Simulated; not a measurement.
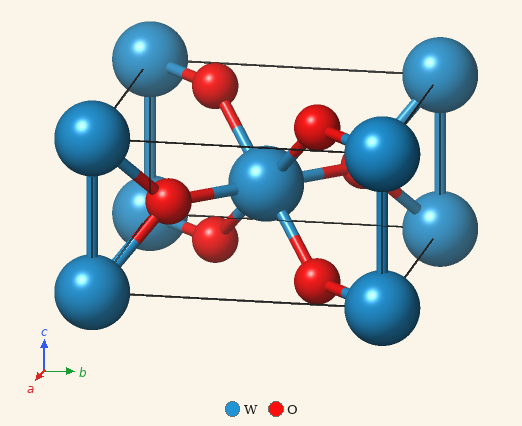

Drawn in the ball-and-stick manner and seen slightly off an axis. Lines trace the edges of the conventional unit cell. Cell: a = 5.00 Å, b = 5.00 Å, c = 2.70 Å, α = 90.00°, β = 90.00°, γ = 90.00°.

Origin of the cell: a structure as deposited in the Crystallography Open Database. Earlier steps of the study may have refined or changed the cell and positions. It was run through an electronic-structure code as a DFT input.

Describe the crystal.

Answer. It has the composition WO₂. The lattice is primitive tetragonal and the space group P4_2/mnm (No. 136). Atoms per cell: 6 (2 W, 4 O). About every W there are six O and two W (about 2.0 to 2.1 Å to O, 2.7 Å to W). O bonds to three W at about 2.0 to 2.1 Å. The bonds build a three-dimensional framework.

Results below were computed with DFT r2SCAN, scalar-relativistic, plane waves, PAW; the settings were a basis cut at 500 eV, Brillouin-zone sampling on an 8×8×14 mesh, Gaussian smearing of 0.1 eV, no spin polarisation.

What does the calculation say: metal or gapped?

Answer. No gap: in this calculation bands cross the Fermi level.

What are the atomic charges by Bader's partition?

Answer. W +2.36 e; O -1.18 e.

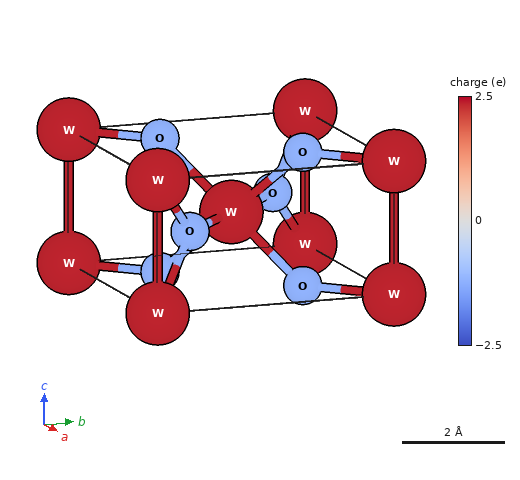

The atoms coloured by those charges. The run's cell of 6 atoms is drawn.

Has the structure come to rest?

Answer. No. The largest force is 0.04 eV/Å, on O. The pressure is -6.6 GPa, so the cell would contract.

The r2SCAN single point behind this (6 atoms in its input) took 3.1 min (wall time) on one thread of Arm Neoverse V1. Command: `dft run input.yaml --threads 1 --pin off --max-ram 2560MiB --backend cpu --events-out ev --progress --plain --runs-dir out`. The host was shared, so the time is rough. The program was a development build.
